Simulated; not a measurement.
Single-point calculation of SiO2

System: SiO2 (P1, 6 atoms in the cell).
Method: DFT, PBE, plane waves, PAW.

The structure derives from an entry of the Crystallography Open Database.

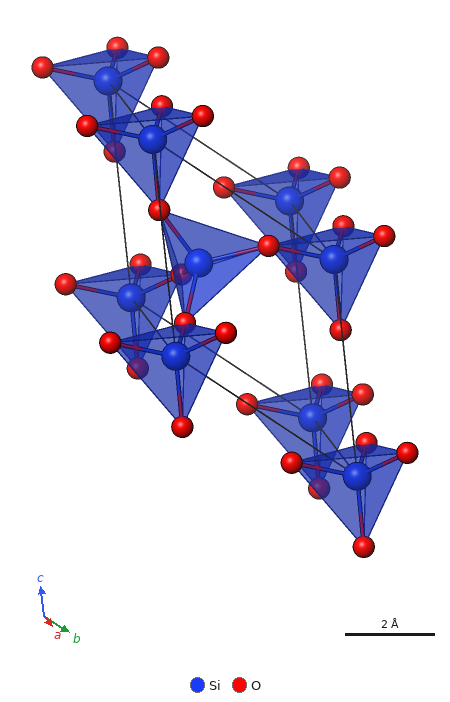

The input geometry (polyhedral view of the cell of the calculation, seen slightly off an axis; polyhedra are completed across the faces of the cell). An atom can appear more than once, as a periodic image.

**Input**
```yaml
crystal:
  lattice:
    - [-2.5133692696, 2.5133692696, 3.6893906705]
    - [2.5133692696, -2.5133692696, 3.6893906705]
    - [2.5133692696, 2.5133692696, -3.6893906705]
  atoms:
    - { symbol: Si, position: [0.0009140114, -0.0012010015, -0.0002869901], spin: 2.0 }
    - { symbol: Si, position: [0.7506162171, 0.2513777147, 0.5019939318] }
    - { symbol: O, position: [0.9752497645, 0.6249592747, 0.8482981631] }
    - { symbol: O, position: [0.3746473435, 0.2261258287, 0.3342261555] }
    - { symbol: O, position: [0.7893163681, 0.1230483986, 0.1642756427] }
    - { symbol: O, position: [0.8581003268, 0.0255562916, 0.6502036351] }
basis:
  ecutwfc: 420
kpoints:
  mp_grid: { grid: [6, 6, 6] }
hamiltonian:
  xc: pbe
scf:
  occupations: { method: gaussian, width: 0.05 }
  max_iter: 50
output:
  forces: true
  eigenvalues: true
  stress: true
```

Machine: 2 threads of Arm Neoverse V2, 24 GiB of memory available, shared host.

Launched with:
```bash
dft run input.yaml --threads 2 --pin off --max-ram 5120MiB --backend cpu --events-out ev --progress --plain --runs-dir out
```

**Log**
```
Error: inconsistent input (magnetization.spin_polarized): false but per-atom `spin:`, `per_species`, `initial_magnetization`, `magnetic_field`, or `spin_locking` is set
```

**Outcome**

```json
{"quantity": "outcome", "value": "refused by the program"}
{"quantity": "space group (tolerance 0.01 Å)", "value": "P1 (1)"}
```

**What went wrong**

The input was spoiled on purpose: a moment without spin polarisation (`magnetization` and `crystal.atoms[0].spin`). The program refused the input: “inconsistent input (magnetization.spin_polarized): false but per-atom `spin:`, `per_species`, `initial_magnetization`, `magnetic_field`, or `spin_locking` is set”

Timing: the run behind this (6 atoms in its input) lasted 0.02 s of wall time on 2 threads of Arm Neoverse V2. The machine was shared with other jobs. The program was a development build.
